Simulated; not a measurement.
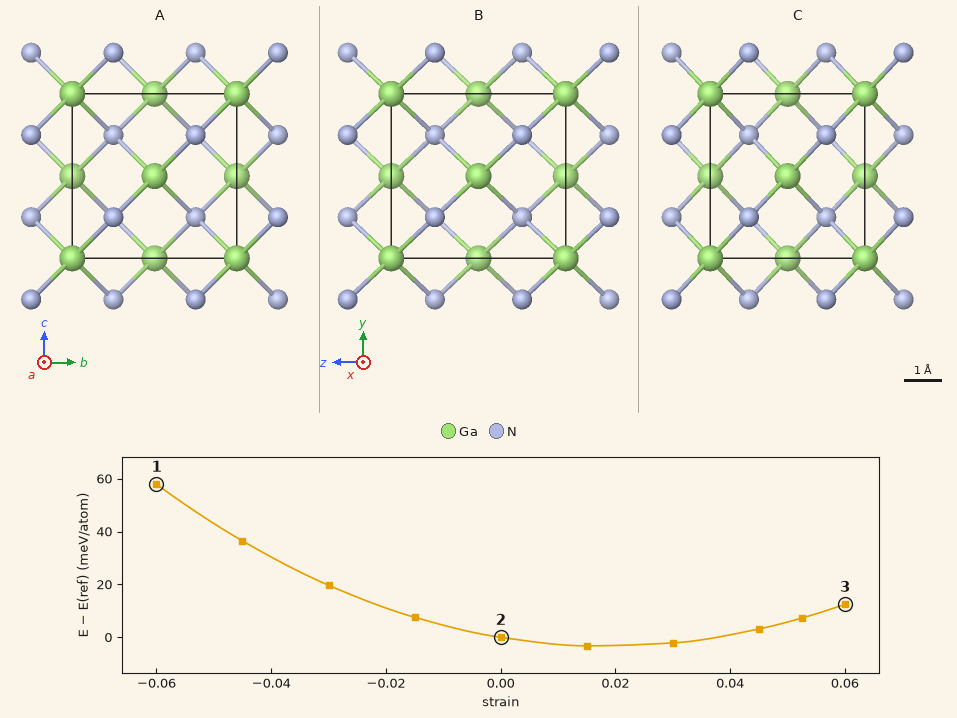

A scan of solid GaN (F-43m): the cell is strained along z alone, with the atoms kept at their fractional coordinates. x, y and z are the Cartesian axes of the input. The frames are shuffled; the numbered points of the plot belong to them. The picture is a ball-and-stick view of the conventional cell (4 times the calculation's cell), seen along the a axis. Lengths and directions refer to the drawn axes.

The calculation used DFT PBE, scalar-relativistic, plane waves, PAW. Set-up: plane-wave cutoff 420 eV; k-point mesh 10 × 10 × 10; occupations gaussian; smearing width 0.05 eV; no spin polarisation. Energies (free energies at the smearing named) are counted from the cell as listed in its source, which wasn't relaxed.

> Which frame belongs to which numbered point?

Point 1 is frame C (the strain −0.06, 57.9 meV/atom); 2 is frame A (the strain 0.00, 0.0 meV/atom); 3 is frame B (the strain 0.06, 12.5 meV/atom). Of the computed points the lowest is at the strain 0.015, −3.2 meV/atom. The end points stand at 57.9 meV/atom (−0.06) and 12.5 meV/atom (0.06). The unrelaxed reference is under a pressure of 5.0 GPa, which tilts the curve. The distortion takes the space group from F-43m to I-4m2. At the strain −0.06 the cell of the drawing goes b 4.507 → 4.237 Å.

Run times: 10 of the runs behind this (PBE single point; inputs of 2 atoms) took 1.1 to 2 s of wall time each (median 1.5 s), on one thread of Intel Xeon 6975P-C (Granite Rapids). Launch command: `dft run input.yaml --threads 1 --pin off --max-ram 2560MiB --backend cpu --events-out ev --progress --plain --runs-dir out`. The hosts were shared, so the times are rough. The program was a development build.
